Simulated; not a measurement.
**A point defect in ZrO2: densities and their changes**

Supercell: a = 7.67 Å, b = 6.90 Å, c = 10.85 Å, α = 90.00°, β = 90.00°, γ = 90.00°.

Level of theory: DFT PBE, scalar-relativistic, plane waves, PAW.

Core electrons are frozen (PAW), so the maps are meaningful between the atoms, not at the nuclei.

## 1. The defect

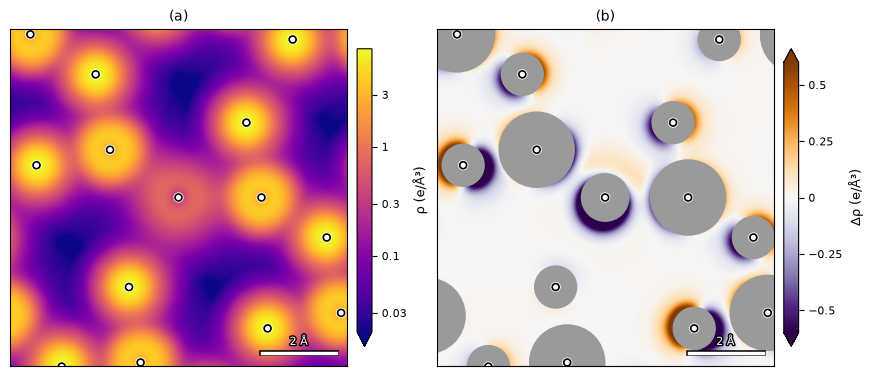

A point defect in ZrO2, in a 48-site supercell (relaxed): (a) valence pseudo-density and (b) its difference from the perfect crystal, on a plane through the defect site (centre) and two of its neighbours; periodic copies of the defect may show near the edges. Circles mark nuclei; grey discs cover the cores in (b).

Host space group Pnma; k mesh 2×2×1, Gaussian smearing of 0.05 eV; spin-polarised. The host cell comes from a database of computed structures, not from a measurement. Periodic copies of the defect are only 6.9 Å apart, so its states may overlap. The defect started at one place with small seeded moments; other sites and spin states weren't tried.

Which defect is it: a zirconium vacancy, an oxygen vacancy or B on an oxygen site?

B on an oxygen site: the site holds an atom whose density differs from that of its host twins. Counted by group (filled d shells left out), the cell holds 3 valence electrons fewer than the perfect one.

## 2. Spin

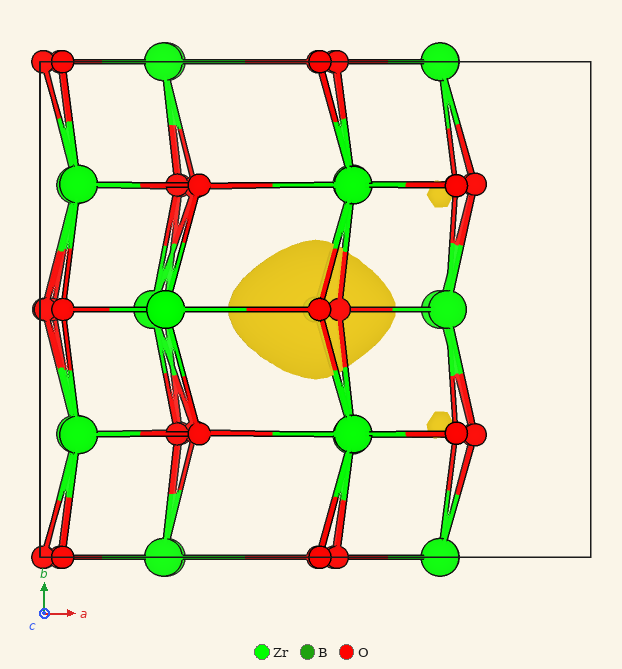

*B on an oxygen site in ZrO2 (48-site supercell, relaxed). Spin density (up less down): yellow surfaces at +0.15, none at −0.15 e/Å³, in the supercell (defect at the centre) seen along the c axis.*

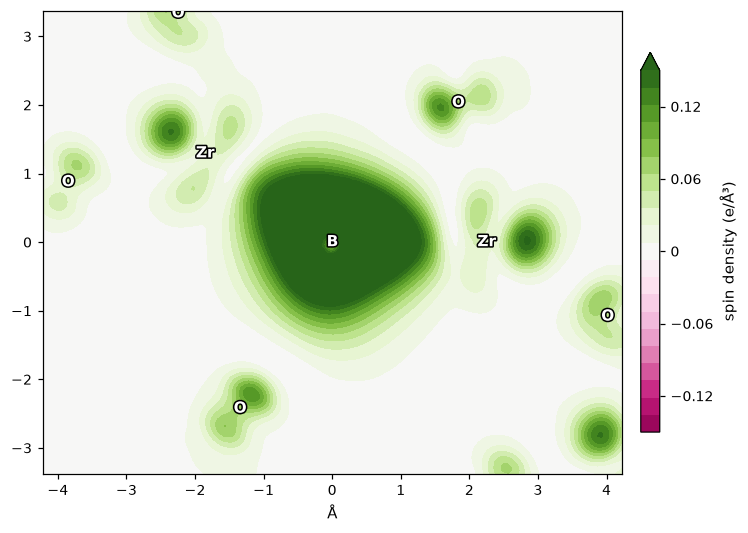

Second picture: a map on a plane through the defect site (centre) and two of its neighbours; periodic copies of the defect may show near the edges.

How large is the moment, and where does it sit?

The supercell carries 3.0 μB. The unpaired spin is localised: about 95 % of it stands above the even share that like atoms far from the site hold, and about 90 % lies on the 13 atoms within 2.9 Å of the site, out of 48. The largest shares are on the B atom at the site (55 %) and one Zr atom 2.2 Å from the site (under 10 %). Shares are sums over atomic cells sized by the Bader volumes, so neighbours' cells catch the tails of the central atom's orbitals, and their own moments can be near zero or opposite.

## 3. States near the Fermi level

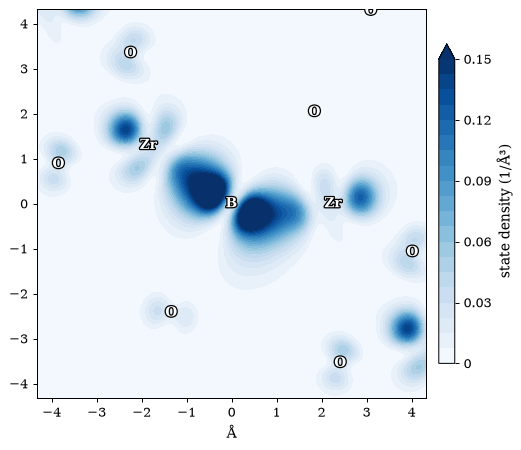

B on an oxygen site in ZrO2 (48-site supercell, relaxed). Density of the Kohn–Sham states between +0.29 and +0.51 eV from the Fermi level (set midway between the highest filled and lowest empty level), scaled to one electron: a map on a plane through the defect site (centre) and two of its neighbours; periodic copies of the defect may show near the edges.

Describe this state.

The state is localised: about 95 % of it stands above the even share that like atoms far from the site hold, and about 85 % lies on the 13 atoms within 2.9 Å of the site, out of 48. The largest shares are on the B atom at the site (40 %) and two Zr atoms 2.3 Å from the site (25 % together).
Shares are sums over atomic cells sized by the Bader volumes.
Projected on a minimal set of atomic orbitals, a measure other than the cells, its character is Zr 4d (40 %), B 2p (40 %) and O 2p (15 %).
The window holds 1 spin-orbital, empty, all of one spin.
The perfect supercell's gap on this k mesh is 4.2 eV (semilocal functionals narrow gaps, and a coarse mesh can miss the band edges).

## 4. Another window

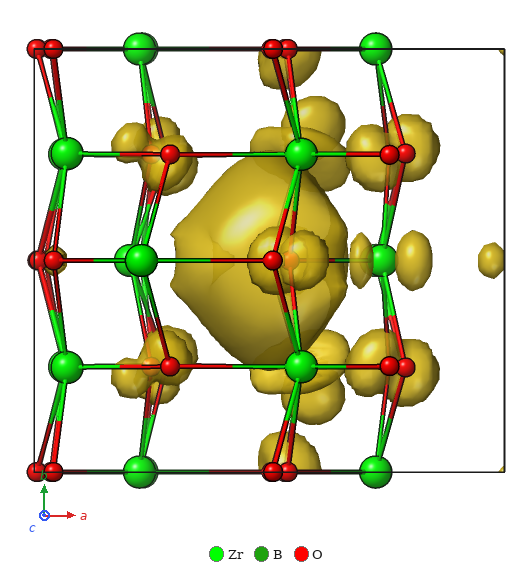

B on an oxygen site in ZrO2 (48-site supercell, relaxed). Density of the Kohn–Sham states between −0.48 and −0.29 eV from the Fermi level (set midway between the highest filled and lowest empty level), scaled to one electron: yellow surface at 0.008 1/Å³, in the supercell (defect at the centre) seen along the c axis.

Describe this state.

The summed density of these states is localised: about 85 % of it stands above the even share that like atoms far from the site hold, and about 90 % lies on the 13 atoms within 2.9 Å of the site, out of 48. The largest shares are on the B atom at the site (50 %) and two Zr atoms 2.4 Å from the site (10 % together). Shares are sums over atomic cells sized by the Bader volumes. Projected on a minimal set of atomic orbitals, a measure other than the cells, its character is B 2p (50 %), O 2p (25 %) and Zr 4d (20 %). The window holds 2 spin-orbitals, filled, all of one spin. The perfect supercell's gap on this k mesh is 4.2 eV (semilocal functionals narrow gaps, and a coarse mesh can miss the band edges).

## 5. Changing the charge

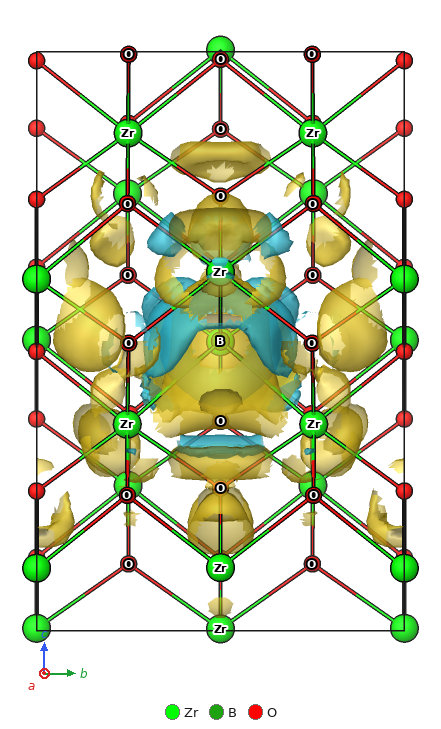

B on an oxygen site in ZrO2 (48-site supercell, charge −1 at the neutral defect's positions). Change of density from the neutral defect, for each electron added, positive where density is gained: yellow surfaces at +0.005 and cyan ones at −0.005 1/Å³, in the supercell (defect at the centre) seen along the a axis (the regions close to the nuclei are left out). Cores are masked to 1.0 Å (Zr), 0.7 Å (B) and 0.6 Å (O).

Host space group Pnma; k mesh 2×2×1, Gaussian smearing of 0.05 eV; spin-polarised; the charge is compensated by a uniform background, with no correction for the cell's size. The host cell comes from a database of computed structures, not from a measurement. Periodic copies of the defect are only 6.9 Å apart, so its states may overlap. The defect started at one place with small seeded moments; other sites and spin states weren't tried.

Where does the charge come from or go?

The map is the change of the whole density, so it holds the host's screening as well as the carrier: about 30 % of it stands above the even share that like atoms far from the site hold, and about 45 % lies on the 13 atoms within 2.9 Å of the site, out of 48. The largest shares are on the B atom at the site (15 %) and two Zr atoms 2.2 Å from the site (10 % together). Shares are sums over atomic cells sized by the Bader volumes. The moment goes from 3.0 to 2.0 μB. The moment changes by about one μB, so the electron added is of one spin; this alone doesn't say whether it belongs to the defect or to a host band.

Timing: 5 timed runs behind this (inputs of 48 atoms) took 8.5 s to 2.3 min of wall time each (median 2.1 min), on 4 threads of Arm Neoverse V2. Launch command: `dft run input.yaml --threads 4 --pin off --max-ram 10240MiB --backend cpu --events-out ev --progress --plain --runs-dir out`. The machines were shared with other jobs. The program was a development build.
